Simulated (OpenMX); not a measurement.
## CsSnBr3: 7 runs along one coordinate

System: CsSnBr3 (Pm-3m, 5 atoms in the cell).
Method: Kohn-Sham DFT of a periodic cell, PBE, OpenMX 2013 PBE set, no spin polarisation (OpenMX 3.8.5).

The 7 runs differ only in the geometry, by an even scaling of the cell at fixed fractional positions. The structure derives from a Materials Project entry.

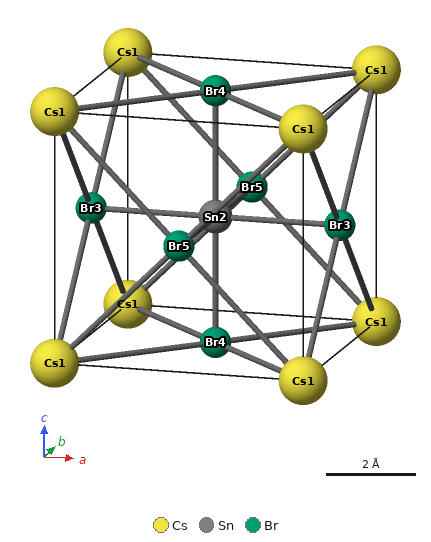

Figure 1. The structure of run 4 (ball-and-stick view of the cell of the calculation, seen slightly off an axis; atoms are numbered from 1 in the order of the input). An atom can appear more than once, as a periodic image.

**Input of run 4**
```
System.CurrrentDirectory             ./
System.Name                          CsSnBr3
DATA.PATH                            ./DFT_DATA13
level.of.stdout                      1
level.of.fileout                     0
Species.Number                       3
<Definition.of.Atomic.Species
  Cs  Cs12.0-s3p2d2          Cs_PBE13
  Sn  Sn7.0-s3p2d2           Sn_PBE13
  Br  Br7.0-s3p2d2           Br_PBE13
Definition.of.Atomic.Species>

Atoms.Number                         5
Atoms.SpeciesAndCoordinates.Unit     FRAC
<Atoms.SpeciesAndCoordinates
    1  Cs    0.0000000000    0.0000000000    0.0000000000   4.500  4.500
    2  Sn    0.5000000000    0.5000000000    0.5000000000   7.000  7.000
    3  Br    0.0000000000    0.5000000000    0.5000000000   3.500  3.500
    4  Br    0.5000000000    0.5000000000    0.0000000000   3.500  3.500
    5  Br    0.5000000000    0.0000000000    0.5000000000   3.500  3.500
Atoms.SpeciesAndCoordinates>

Atoms.UnitVectors.Unit               Ang
<Atoms.UnitVectors
     5.8390056100    0.0000000000    0.0000000000
     0.0000000000    5.8390056100    0.0000000000
     0.0000000000    0.0000000000    5.8390056100
Atoms.UnitVectors>

scf.XcType                           GGA-PBE
scf.SpinPolarization                 off
scf.ElectronicTemperature            580.226
scf.energycutoff                     500.0
scf.maxIter                          100
scf.EigenvalueSolver                 band
scf.Kgrid                            5 5 5
scf.Mixing.Type                      rmm-diisk
scf.Init.Mixing.Weight               0.05
scf.Min.Mixing.Weight                0.001
scf.Max.Mixing.Weight                0.3
scf.Mixing.History                   25
scf.Mixing.StartPulay                8
scf.criterion                        1.0e-8
scf.stress.tensor                    on
MD.Type                              nomd
```

Command:
```bash
openmx CsSnBr3.dat -nt 1 > CsSnBr3.std
```

Run 6 has the same physical settings and fractional positions; its lattice vectors (Å) are:
```
   5.915843    0.000000    0.000000
   0.000000    5.915843    0.000000
   0.000000    0.000000    5.915843
```

**Results, with one run withheld**

```tsv
run	volume per atom (Å³)	free energy per atom, from the lowest run given (meV)	gap on the mesh (eV)
1	37.426	26.30	1.73
2	38.222	15.77	1.76
3	39.019	8.03	1.80
4	39.815	2.85	1.83
5	40.611	0.00	1.86
6	41.408	?	?
7	42.204	0.11	1.92
```

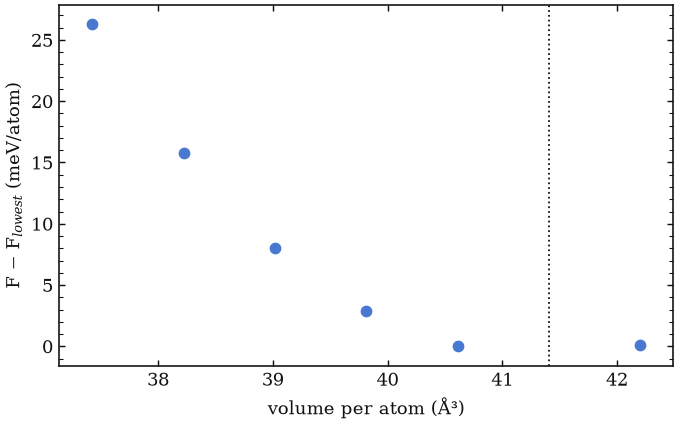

Figure 2. Free energy per atom of the runs given; the dotted line marks run 6.

Estimate the energy of run 6 from the others.

A cubic polynomial in V^(−2/3) (the Birch–Murnaghan form), fitted to the 6 runs given, misses them by at most 0.02 meV per atom. With x = V^(−2/3) − 0.08622 Å⁻², it reads F = 4.6331 + 4236.2 x + 8.2385e+05 x² + 3.3035e+06 x³ (meV per atom). At run 6 it gives −0.87 meV per atom, and the run itself gives −0.86. The fit has its minimum at 41.365 Å³ per atom, where V d²F/dV² gives 19.2 GPa: the bulk modulus at this level, since symmetry fixes the shape and the positions. The gap on the mesh goes, without turning, from 1.73 eV in run 1 to 1.92 eV in run 7; run 6 has 1.89 eV. These are gaps of this functional on this mesh, which can miss the band edges; they aren't the measured gap.

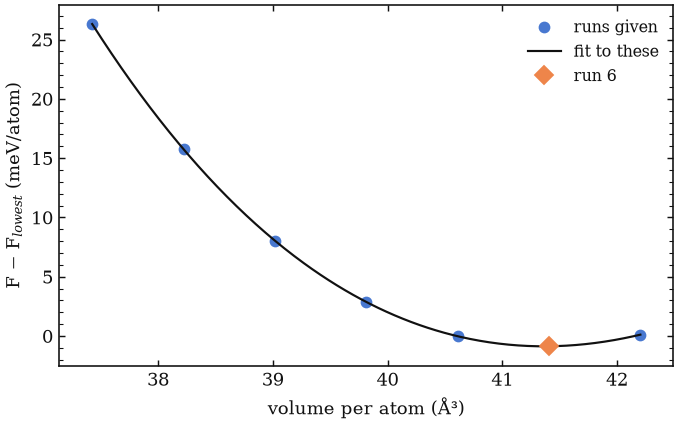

Figure 3. The fit and the withheld run.

**Some lines of the output (run 6)**
```
[...]
  Cell_Volume =   1397.161224563857 (Bohr^3)
        Total energy (Hartree) at MD = 1
   kloop=0
   kloop=1
   kloop=62
```

Notes: Points of doubt noted for this run: few d functions beyond semicore. With a small basis of atomic orbitals these values can differ much from converged plane-wave results.

Timing: 7 timed runs behind this (PBE single point; inputs of 5 atoms) needed 4.1 to 4.8 min of wall time each (median 4.6 min), on one thread of Arm Neoverse V2. The hosts were shared, so the times are rough.
